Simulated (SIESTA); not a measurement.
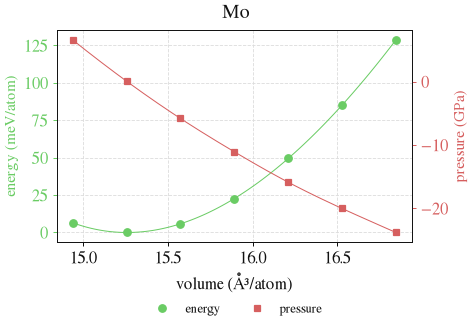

Plotted: energy and pressure against volume for Mo, space group Im-3m (No. 229).

Cell as given: a = 2.743 Å, b = 2.743 Å, c = 2.743 Å, α = 109.47°, β = 109.47°, γ = 109.47°; 1 atom.

Method: DFT in numerical atomic orbitals with pseudopotentials, no spin polarisation; energies at scaled volumes of the given cell, shape and fractions fixed, counted from the fit's minimum, third-order Birch-Murnaghan fit (SIESTA 5.4.2). Level: LDA.

- k mesh: 12×12×12
- occupations: Fermi–Dirac
- smearing width: 0.05 eV
- potentials: PseudoDojo 0.4 standard, converted to PSML, two zetas on semicore shells
- program settings: basis DZP, mesh cutoff 800 Ry

The numbers behind the figure:

```tsv
volume (Å³/atom)	energy (meV/atom)	pressure (GPa)
14.94	6	6.60
15.26	0	0.08
15.57	6	-5.80
15.89	23	-11.06
16.21	49	-15.86
16.53	85	-20.01
16.85	129	-23.80
```

Limits of the calculation: mulliken charges mean little with such far-reaching orbitals.

Run time: a run of the LDA equation of state behind this took 14 min on one thread of Intel Xeon at 2.5 GHz (Skylake/Cascade Lake). The host was shared, so the time is rough.
